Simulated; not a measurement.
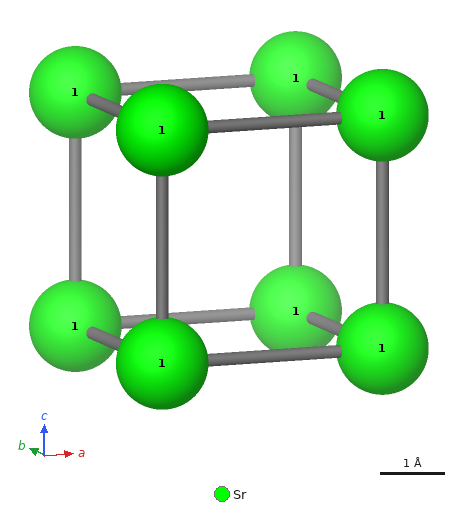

Reference structure: a symmetric starting cell of Sr (made from another compound by putting Sr in place of Ca). Style: ball-and-stick. Shown: the cell of the calculation, slightly off an axis.

These are results of DFT PBEsol, scalar-relativistic, plane waves, PAW, not measurements. Settings: plane-wave cutoff 420 eV; k-point mesh 12 × 12 × 12; occupations gaussian; smearing width 0.1 eV; no spin polarisation.

Change: All lengths are scaled by +1.7 % (volume +5.1 %), the atoms keeping their fractional coordinates. No relaxation follows. The starting cell wasn't computed here and needn't be at equilibrium, so pressure and forces aren't due to the change alone.

Input
```yaml
crystal:
  lattice:
    - [3.7764375044, 0.0, 0.0]
    - [0.0, 3.7764375044, 0.0]
    - [0.0, 0.0, 3.7764375044]
  atoms:
    - { symbol: Sr, position: [0.0, 0.0, 0.0] }
basis:
  ecutwfc: 420
kpoints:
  mp_grid: { grid: [12, 12, 12] }
hamiltonian:
  xc: pbesol
scf:
  occupations: { method: gaussian, width: 0.1 }
output:
  forces: true
  stress: true
  eigenvalues: true
```

Launched with:
```bash
dft run input.yaml --threads 1 --pin off --max-ram 1331MiB --backend cpu --events-out ev --progress --plain --runs-dir out
```

What does the calculation give for the changed structure?

Answer. The pressure is −0.2 GPa (not all of it need come from the change, since the unchanged cell can be under pressure at this level too). All forces vanish by symmetry. Among the bonded contacts that change: Sr–Sr 3.715 → 3.776 Å. The space group stays Pm-3m (No. 221).

The changed structure in the same view:

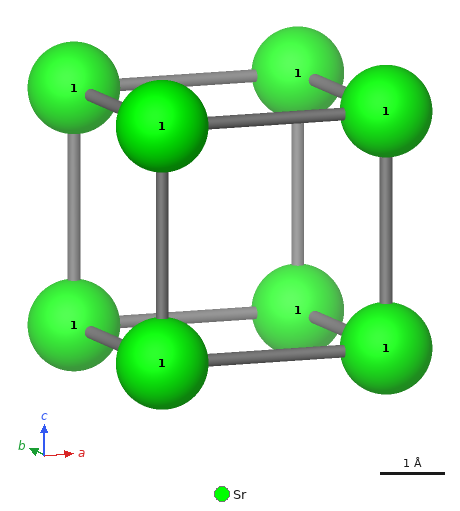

Cost: the PBEsol single point behind this took 4.3 s on one thread (processor not recorded). The program was a development build.
